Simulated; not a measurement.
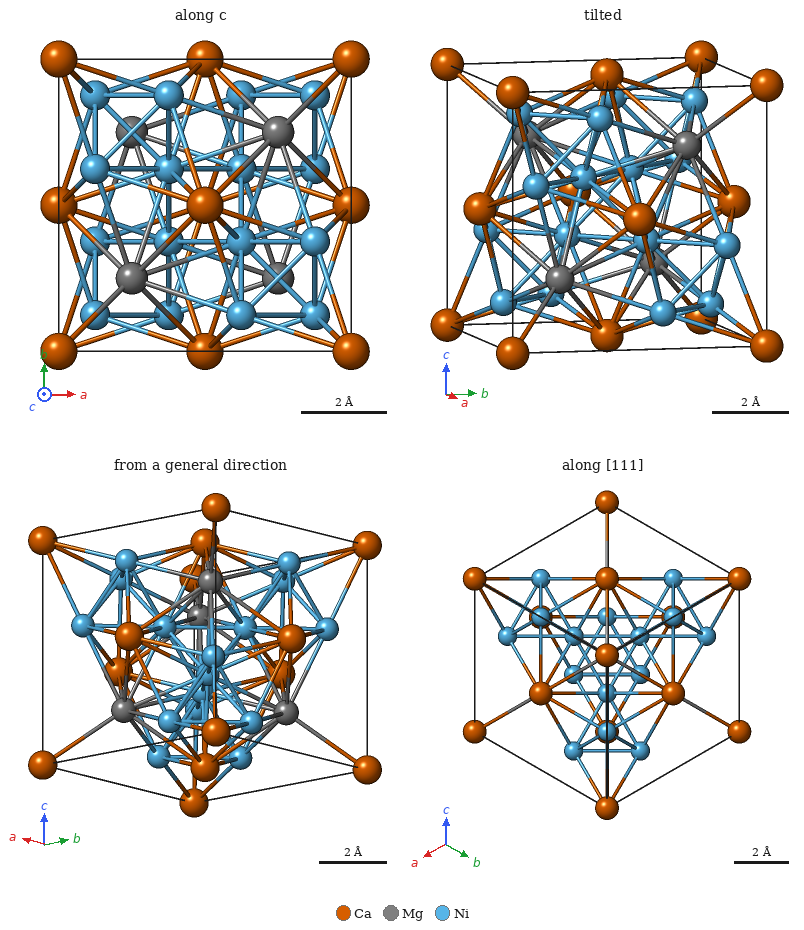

Crystal structure, ball-and-stick style, seen along the c axis, slightly off an axis, from a general direction and along [111]. Atoms at the boundary of the conventional unit cell (the box) are drawn once for each face, edge or corner they touch.

Bond cut-offs: Ca–Mg up to 3.30 Å, Ca–Ni up to 3.23 Å, Mg–Ni up to 3.22 Å, Ni–Ni up to 2.73 Å (cut-off distances).

Q: Work out the formula from the picture.

A: CaMgNi4. The cell holds 4 Ca, 4 Mg, 16 Ni, counting shared atoms by their share.

Q: What kind of lattice is this?

A: Face-centred cubic.

Q: How do the bonded atoms link up through the crystal?

A: The bonds build a three-dimensional framework.

Origin of the cell: a structure listed in the Materials Project. Earlier steps of the study may have refined or changed the cell and positions. It was run through an electronic-structure code as a DFT input.

Cost: the PBE single point behind this (6 atoms in its input) took 16 s (wall time) on 2 threads of AMD EPYC (Zen 3), with a peak memory of 0.42 GiB. The host was shared with other jobs. The program was a development build.
